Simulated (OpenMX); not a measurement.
## A series of single points on Ba

System: Ba (1 atom in the cell).
Method: Kohn-Sham DFT of a periodic cell, PBE, OpenMX 2013 PBE set, no spin polarisation (OpenMX 3.8.5).

The 7 runs differ only in the geometry, by an even scaling of the cell at fixed fractional positions. The structure derives from an entry of the Crystallography Open Database.

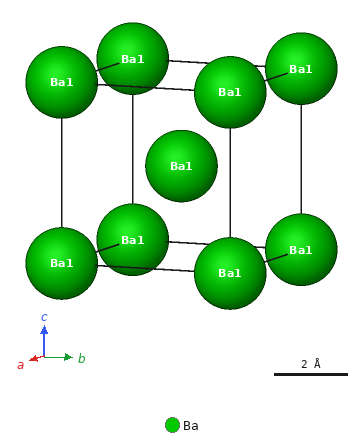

Figure 1. The structure of run 4 (spheres-only view of the cell 2 times as large as that of the calculation, set on its symmetry axes, seen slightly off an axis; atoms are numbered from 1 in the order of the input). An atom can appear more than once, as a periodic image.

### Input of run 4
```
System.CurrrentDirectory             ./
System.Name                          Ba
DATA.PATH                            ./DFT_DATA13
level.of.stdout                      1
level.of.fileout                     0
Species.Number                       1
<Definition.of.Atomic.Species
  Ba  Ba10.0-s3p2d1          Ba_PBE13
Definition.of.Atomic.Species>

Atoms.Number                         1
Atoms.SpeciesAndCoordinates.Unit     FRAC
<Atoms.SpeciesAndCoordinates
    1  Ba    0.0000000000    0.0000000000    0.0000000000   5.000  5.000
Atoms.SpeciesAndCoordinates>

Atoms.UnitVectors.Unit               Ang
<Atoms.UnitVectors
    -2.5065000000    2.5065000000    2.5065000000
     2.5065000000   -2.5065000000    2.5065000000
     2.5065000000    2.5065000000   -2.5065000000
Atoms.UnitVectors>

scf.XcType                           GGA-PBE
scf.SpinPolarization                 off
scf.ElectronicTemperature            580.226
scf.energycutoff                     300.0
scf.maxIter                          100
scf.EigenvalueSolver                 band
scf.Kgrid                            9 9 9
scf.Mixing.Type                      rmm-diisk
scf.Init.Mixing.Weight               0.05
scf.Min.Mixing.Weight                0.001
scf.Max.Mixing.Weight                0.3
scf.Mixing.History                   25
scf.Mixing.StartPulay                8
scf.criterion                        1.0e-8
scf.stress.tensor                    on
MD.Type                              nomd
Band.dispersion                      on
Band.Nkpath                          6
<Band.kpath
   13   0.000000  0.000000  0.000000    0.500000 -0.500000  0.500000  G H
    9   0.500000 -0.500000  0.500000    0.000000  0.000000  0.500000  H N
    9   0.000000  0.000000  0.500000    0.000000  0.000000  0.000000  N G
   11   0.000000  0.000000  0.000000    0.250000  0.250000  0.250000  G P
   11   0.250000  0.250000  0.250000    0.500000 -0.500000  0.500000  P H
    6   0.250000  0.250000  0.250000    0.000000  0.000000  0.500000  P N
Band.kpath>
```

Command:
```bash
openmx Ba.dat -nt 1 > Ba.std
```

Run 5 has the same physical settings and fractional positions; its lattice vectors (Å) are:
```
  -2.523100    2.523100    2.523100
   2.523100   -2.523100    2.523100
   2.523100    2.523100   -2.523100
```

### Results, with one run withheld

| run | volume per atom (Å³) | free energy per atom, from the lowest run given (meV) |
| --- | --- | --- |
| 1 | 59.209 | 12.84 |
| 2 | 60.469 | 6.72 |
| 3 | 61.729 | 2.68 |
| 4 | 62.989 | 0.22 |
| 5 | 64.249 | ? |
| 6 | 65.508 | 0.00 |
| 7 | 66.768 | 2.00 |

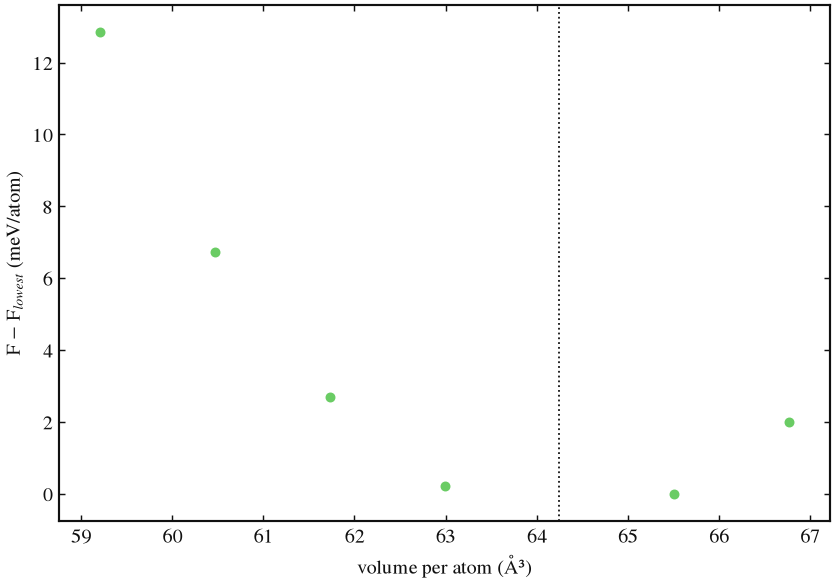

Figure 2. Free energy per atom of the runs given; the dotted line marks run 5.

Estimate the energy of run 5 from the others.

A cubic polynomial in V^(−2/3) (the Birch–Murnaghan form), fitted to the 6 runs given, misses them by at most 0.06 meV per atom. With x = V^(−2/3) − 0.06337 Å⁻², it reads F = 0.64715 + 2331.3 x + 1.0783e+06 x² − 4.5564e+06 x³ (meV per atom). At run 5 it gives −0.61 meV per atom, and the run itself gives −0.54. The fit has its minimum at 64.314 Å³ per atom, where V d²F/dV² gives 9.39 GPa: the bulk modulus at this level, since symmetry fixes the shape and the positions.

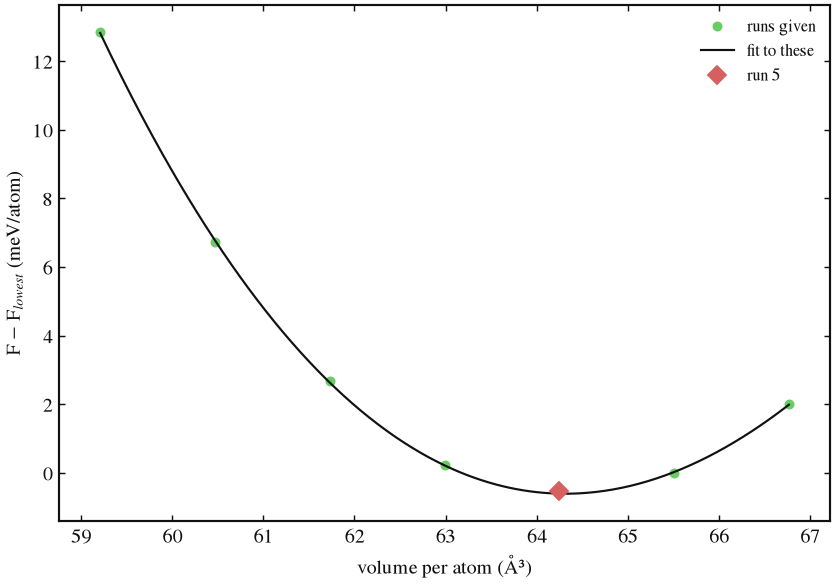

Figure 3. The fit and the withheld run.

### Some lines of the output (run 5)
```
[...]
  Cell_Volume =    433.570571855357 (Bohr^3)
        Total energy (Hartree) at MD = 1
   kloop=0
   kloop=1
   kloop=364
```

Notes: With a small basis of atomic orbitals these values can differ much from converged plane-wave results.

Wall-clock times: PBE single point (6 runs), 41 to 49 s each; PBE band structure, 52 s. They ran on one thread of Intel Xeon Platinum 8259CL (Skylake/Cascade Lake). This isn't a like-for-like benchmark. The hosts were shared, so the times are rough.
